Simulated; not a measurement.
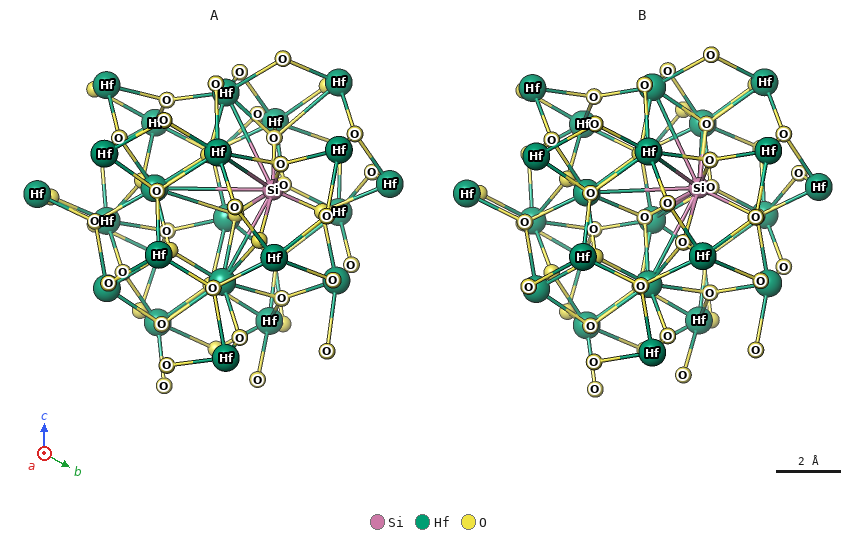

Two geometries of a defect cell of composition Hf15SiO32, drawn at one scale. One is the start of a relaxation, the other its converged end. Style: ball-and-stick. Shown: the atoms within 5.8 Å of the atom that moves most (axes of the cell of the calculation (origin shifted)), along the a axis.

These are results of an electronic-structure code, DFT PBE, scalar-relativistic, plane waves, PAW, not measurements. Set-up: plane-wave cutoff 420 eV; k-point mesh 2 × 2 × 2; occupations gaussian; smearing width 0.01 eV; mesh shifted by (0.5, 0.5, 0.5); no spin polarisation; atoms relaxed in a fixed cell; force threshold 0.025 eV/Å; at most 45 steps.

> Which of the two is the end point?

Structure A is the relaxed one. Case: Si on a Hf site (a), charge +0, atoms relaxed at the host's cell. An O atom moves most: 0.61 Å along [2 3 2]. Largest moves by element: O 0.61 Å, Si 0.26 Å, Hf 0.20 Å. The cell doesn't change. Near-neighbour distances that change, for instance: O–Si 2.280 → 3.059 Å, Hf–O 2.280 → 2.928 Å, Hf–O 2.280 → 2.695 Å, O–Si 2.149 → 1.776 Å. Bond angles that change, for instance: Si–O–Hf 109.9° → 136.6°, Si–O–Hf 108.0° → 130.1°, Hf–O–Hf 126.1° → 106.5°. After 8 accepted moves (9 points after the start) the energy has fallen by 2.608 eV per cell of the calculation. Largest force component: 2.3 eV/Å at the start, 0.008 eV/Å at the end. The line search rejected the trial step at point 7 of the run, counted from 0. The run took 6.4 min on 4 threads of AMD EPYC 7B13 (Zen 3), with other jobs on the host, peak memory 3.7 GiB.
